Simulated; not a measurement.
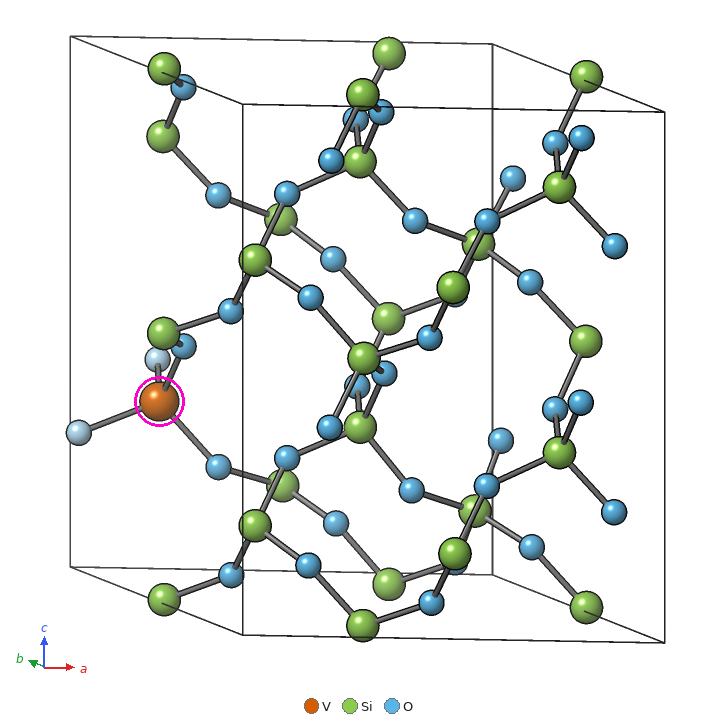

Drawn in the ball-and-stick manner and seen slightly off an axis. The edges of the simulation cell are marked. The neighbours of the ringed atom that lie outside the box are added in fainter colours.

Connected in the drawing: O–Si up to 2.05 Å, O–V up to 2.85 Å (cut-off distances).

The composition is VSi17O36.

> How many neighbours does Si have, and of what kind?

Four O in a tetrahedral arrangement.

> Look at the ringed atom: what is it and what does it bond to?

It is the only vanadium atom in the cell, bonded to four O in a tetrahedral arrangement.

> What is the topology of the bonding, in broad terms?

The bonds build a three-dimensional framework.

The cell started as a measured structure from the Crystallography Open Database, repeated into a supercell with a point defect put in. The atoms were relaxed in a fixed cell with DFT, PBE, plane-wave PAW, scalar-relativistic.

Cost: a run of the calculation behind this (54 atoms in its input) needed 11 min (wall time) on 4 threads of Arm Neoverse V2, with a peak memory of 4.1 GiB. The host was shared, and the program was a development build.
